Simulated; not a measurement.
Run report: Cd₂₄Te₂₃, single-point calculation (part 1 of 3)

The run: single-point calculation of Cd₂₄Te₂₃ (defect cell, 47 atoms in the cell). Method and program: DFT PBE, scalar-relativistic, plane waves, PAW, spin-polarised.

The structure derives from a Materials Project entry.

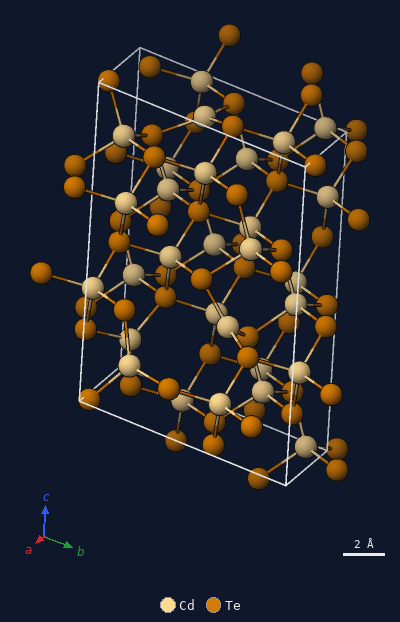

*The input geometry (ball-and-stick view of the cell of the calculation, seen at an oblique angle; bonded neighbours outside the cell are drawn too). An atom can appear more than once, as a periodic image.*

Near neighbours in the periodic cell (some may lie outside the picture): Cd has 4 Te at 2.83 to 2.90 Å; Cd has 3 Te at 2.78 to 2.79 Å; Te has 4 Cd at 2.78 to 2.90 Å.

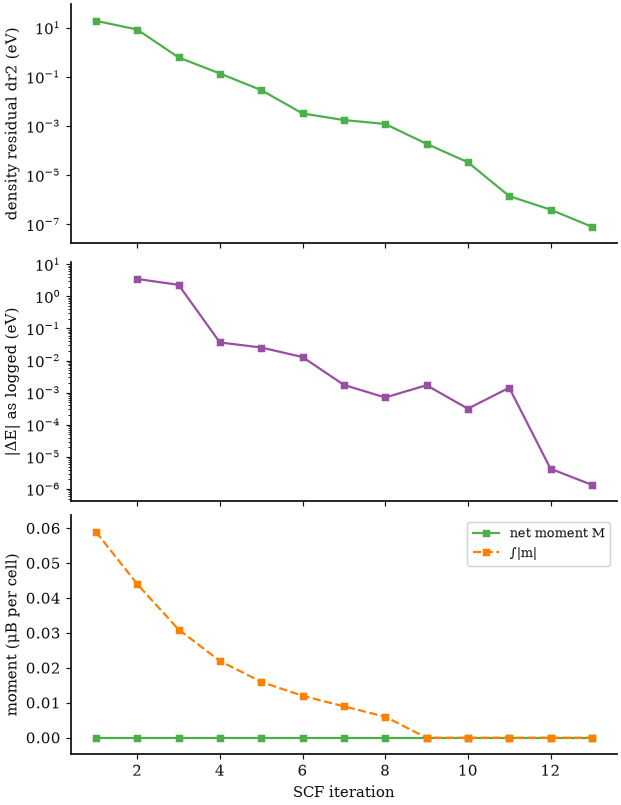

*Convergence of the self-consistent field: density residual dr2, size of the energy change and magnetic moment against the SCF iteration.*

The residual falls at every step. The net moment stays at 0.0 μB per cell, and ∫|m| falls to zero.

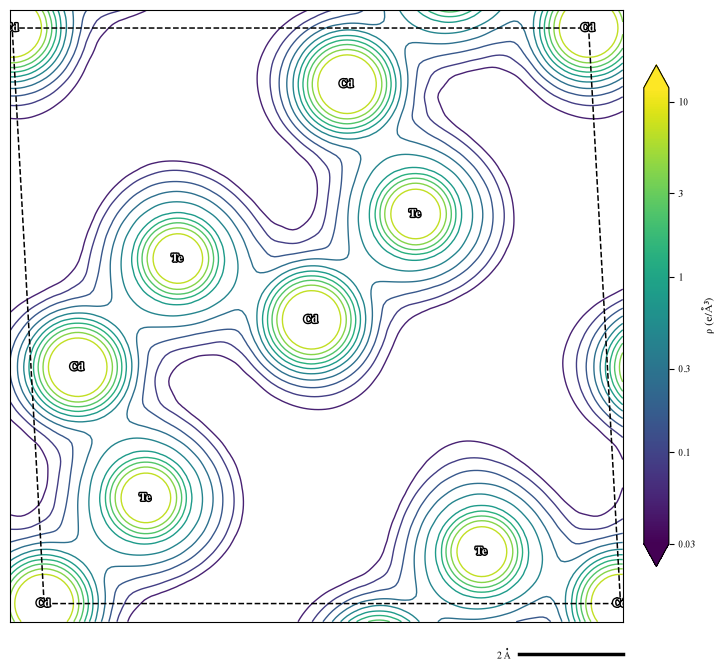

*Valence pseudo-density on the (001) plane of the calculation cell.*

Cd–Te (2.83 Å): ρ is about 0.33 e/Å³ halfway. Cd–Te (2.85 Å): ρ at the midpoint is about 0.32 e/Å³. Away from the nuclei the density in this plane falls to 0.004 e/Å³ at its lowest. The fields are those of the smooth PAW valence density.

The input that produced these results follows, with the program's output.

The input
```yaml
crystal:
  lattice:
    - [0.0, 8.0723, 7.636903]
    - [0.0, -8.0723, 7.636903]
    - [14.163246, 0.0, -7.636903]
  atoms:
    - { symbol: Cd, position: [0.4189913461, 0.7572655403, 0.1666961044] }
    - { symbol: Cd, position: [0.9682305503, 0.2216770375, 0.1665873258], spin: 0.2 }
    - { symbol: Cd, position: [0.7641510278, 0.6375347877, 0.3759372566], spin: 0.2 }
    - { symbol: Cd, position: [0.2475363297, 0.0820141889, 0.3353184409] }
    - { symbol: Cd, position: [0.091452905, 0.4257598631, 0.5046565699] }
    - { symbol: Cd, position: [0.5811664644, 0.9171074005, 0.5014468939] }
    - { symbol: Cd, position: [0.4149493481, 0.2505695444, 0.6664729316] }
    - { symbol: Cd, position: [0.9152209944, 0.7508908398, 0.6669286187] }
    - { symbol: Cd, position: [0.753376822, 0.0879767635, 0.8286716254] }
    - { symbol: Cd, position: [0.24644506, 0.5824609218, 0.8320459734] }
    - { symbol: Cd, position: [0.0791385956, 0.9134666755, -0.0019505542] }
    - { symbol: Cd, position: [0.5549445176, 0.428340828, -0.0425114472], spin: 0.2 }
    - { symbol: Cd, position: [0.455520817, 0.1223842964, 0.1667297343], spin: 0.2 }
    - { symbol: Cd, position: [-0.0032804169, 0.6649014524, 0.1667027644] }
    - { symbol: Cd, position: [0.8361337513, 1.0014006881, 0.337517955] }
    - { symbol: Cd, position: [0.3327106966, 0.5001859012, 0.3343287336] }
    - { symbol: Cd, position: [0.1715326969, 0.8354381835, 0.5027323467] }
    - { symbol: Cd, position: [0.6660956062, 0.3273142371, 0.5028920517] }
    - { symbol: Cd, position: [0.5032223761, 0.6654429175, 0.6677650367] }
    - { symbol: Cd, position: [0.0021584551, 0.1643364011, 0.6655607439] }
    - { symbol: Cd, position: [0.8354128402, 0.4992895126, 0.8305141047] }
    - { symbol: Cd, position: [0.3298600313, 0.9911866092, 0.830524872] }
    - { symbol: Cd, position: [0.1651140482, 0.3325137002, -0.0009336412] }
    - { symbol: Cd, position: [0.6651070799, 0.8304828482, -0.0041349166] }
    - { symbol: Te, position: [0.1854964772, 0.8548415974, 0.166680305] }
    - { symbol: Te, position: [0.0218048409, 0.1917403893, 0.339301607] }
    - { symbol: Te, position: [0.5142491604, 0.689575394, 0.3312162632] }
    - { symbol: Te, position: [0.3549016465, 0.0234076918, 0.5010406114] }
    - { symbol: Te, position: [0.8556502645, 0.5157642415, 0.5041552686] }
    - { symbol: Te, position: [0.6870589607, 0.8543129221, 0.6665920381] }
    - { symbol: Te, position: [0.1871970967, 0.3544680865, 0.6668672311] }
    - { symbol: Te, position: [0.0205002706, 0.689064575, 0.8323328619] }
    - { symbol: Te, position: [0.5181421192, 0.1783516733, 0.8292552434] }
    - { symbol: Te, position: [0.3497551294, 0.5250444712, 0.0022006698] }
    - { symbol: Te, position: [0.8491267687, 0.0189845397, -0.0060225684] }
    - { symbol: Te, position: [0.1064810534, 0.4391431105, 0.1666939937] }
    - { symbol: Te, position: [0.614485581, 0.9378431313, 0.1667166059] }
    - { symbol: Te, position: [0.4376463593, 0.2728136475, 0.3371650116] }
    - { symbol: Te, position: [0.942602295, 0.7730861743, 0.3354861341] }
    - { symbol: Te, position: [0.7716110968, 0.1009039083, 0.5011399805] }
    - { symbol: Te, position: [0.276555068, 0.6077953522, 0.5014321638] }
    - { symbol: Te, position: [0.1036358675, 0.9353696275, 0.6656837959] }
    - { symbol: Te, position: [0.6045551436, 0.4363364152, 0.6676348] }
    - { symbol: Te, position: [0.4371209317, 0.7664631923, 0.8321969833] }
    - { symbol: Te, position: [0.9418563449, 0.2730522774, 0.8319288873] }
    - { symbol: Te, position: [0.7738465229, 0.6042912457, -0.0021502959] }
    - { symbol: Te, position: [0.2672518449, 0.1023975726, -0.0037477979] }
magnetization:
  spin_polarized: true
basis:
  ecutwfc: 420
  fft_grid_basis: typed
kpoints:
  mp_grid: { grid: [1, 1, 1] }
hamiltonian:
  xc: pbe
  pseudopotentials: { kind: paw }
scf:
  occupations: { method: gaussian, width: 0.05 }
output:
  forces: true
  stress: false
  eigenvalues: true
  bader: true
  write_density: true
  volumetric_format: npy
  populations: true
```

Launch command:
```bash
dft run input.yaml --threads 8 --pin off --max-ram 16384MiB --backend cpu --events-out ev --progress --plain --runs-dir out
```

The program's output
```
Engine: dft, x86_64-unknown-linux-gnu
Pseudopotentials: kind: paw
Pseudopotential: Cd, paw, valence charge 20, recommended cutoff 420 eV (normal), Cd.paw
Pseudopotential: Te, paw, valence charge 16, recommended cutoff 420 eV (normal), Te.paw
Functional definition: PBE
  parameter kappa = 0.804
  parameter beta = 0.06672455060314922
  exchange = pbe_x(kappa = kappa, mu = beta*pi^2/3)
  correlation = pbe_c(beta = beta)
Crystal: 47 atoms, lattice volume = 1746.254 Å³
Basis set: ecut = 420 eV, 34125 PW (Γ), exchange–correlation on 150×150×216 points (8 copies of the dense FFT grid, shifted against one another)
Bands: 510, of which v1, the nominal top of the filled ones, is band 424 counted from 1 (423 counted from 0)
Symmetry: 1 space group operations
Space group: P1 (ITA 1), of the structure as read, at distance tolerance 1.2e-4 Å
Magnetic group: BNS 1.1 (UNI 1), of the structure as read, at distance tolerance 1.2e-4 Å
k-points: 1
Non-local potential: Cd, projectors of the file, l = 0: 3, l = 1: 2, l = 2: 2, l = 3: 1
Non-local potential: Te, projectors of the file, l = 0: 2, l = 1: 2, l = 2: 2, l = 3: 2
PAW form: soft (Blöchl's): semilocal exchange-correlation on the pseudo side does not see the compensation charge
PAW one-centre angular grid: Cd, 590 points (default); XC on 64 Gauss nodes
PAW one-centre angular grid: Te, 590 points (default); XC on 64 Gauss nodes
Initial density: superposition of atomic densities (chi_scale 0.1, normalization cell)
Starting moments: Σ|m| = 0.8 μB on 4 of 47 sites
Initial wavefunctions: pseudopotential atomic-orbital guess
Functional: x = pbe(κ = 0.804, μ = 0.2195149727645171), c = pbe(β = 0.06672455060314922)
iter 1 solved again at ethr=2.21e-3 eV; its pass at ethr=3.10e-3 eV (dr2=1.87e1 eV) is discarded
```

Cost: the run behind this (47 atoms in its input) took 41 s of wall time on 8 threads of AMD EPYC 9R45 (Zen 5), with a peak memory of 4.5 GiB. The host was shared, and the program was a development build.
